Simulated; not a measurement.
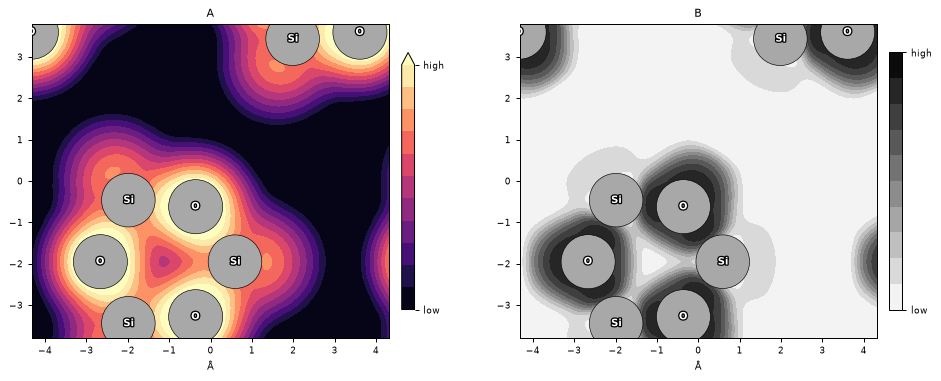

SiO2: 2 fields on the (001) plane of the conventional cell, with unlabelled colour scales. Grey discs cover the atomic cores.

Space group R32; a structure from a database of computed crystals, not necessarily the ambient phase.

Computed with an electronic-structure code, Kohn-Sham DFT of a periodic cell, PBE with D4, built-in PAW.

```
Si O
1.0
     7.94196    0.00000    0.00000
    -3.97098    6.87794    0.00000
     0.00000    0.00000    7.90435
Si O
9 18
Direct
  0.11697 0.45030 0.16667
  0.78363 0.78363 0.50000
  0.45030 0.11697 0.83333
  0.33333 0.88303 0.16667
  0.00000 0.21637 0.50000
  0.66667 0.54970 0.83333
  0.54970 0.66667 0.16667
  0.21637 0.00000 0.50000
  0.88303 0.33333 0.83333
  0.33008 0.00000 0.00000
  0.99675 0.33333 0.33333
  0.66342 0.66667 0.66667
  0.66992 0.66992 0.00000
  0.33658 0.00325 0.33333
  0.00325 0.33658 0.66667
  0.00000 0.33008 0.00000
  0.66667 0.66342 0.33333
  0.33333 0.99675 0.66667
  0.52666 0.85999 0.16667
  0.19333 0.19333 0.50000
  0.85999 0.52666 0.83333
  0.33333 0.47334 0.16667
  0.00000 0.80667 0.50000
  0.66667 0.14001 0.83333
  0.14001 0.66667 0.16667
  0.80667 0.00000 0.50000
  0.47334 0.33333 0.83333
```

The panels show electron localisation function and valence pseudo-density in some order. Assign them.

Panel A: valence pseudo-density. Panel B: electron localisation function. From the grid: Si–O (1.63 Å): ρ at the midpoint is about 1.2 e/Å³; the ELF peaks at about 0.85 between the atoms, as expected for a polar covalent bond.

Time and hardware: the PBE+D4 cell relaxation behind this (9 atoms in its input) took 20 s of wall time on 4 threads of Arm Neoverse V2, with a peak memory of 0.45 GiB. The command was `dft run input.yaml --threads 4 --pin off --max-ram 11264MiB --backend cpu --events-out ev --progress --plain --runs-dir out`. The host was shared, and the program was a development build.
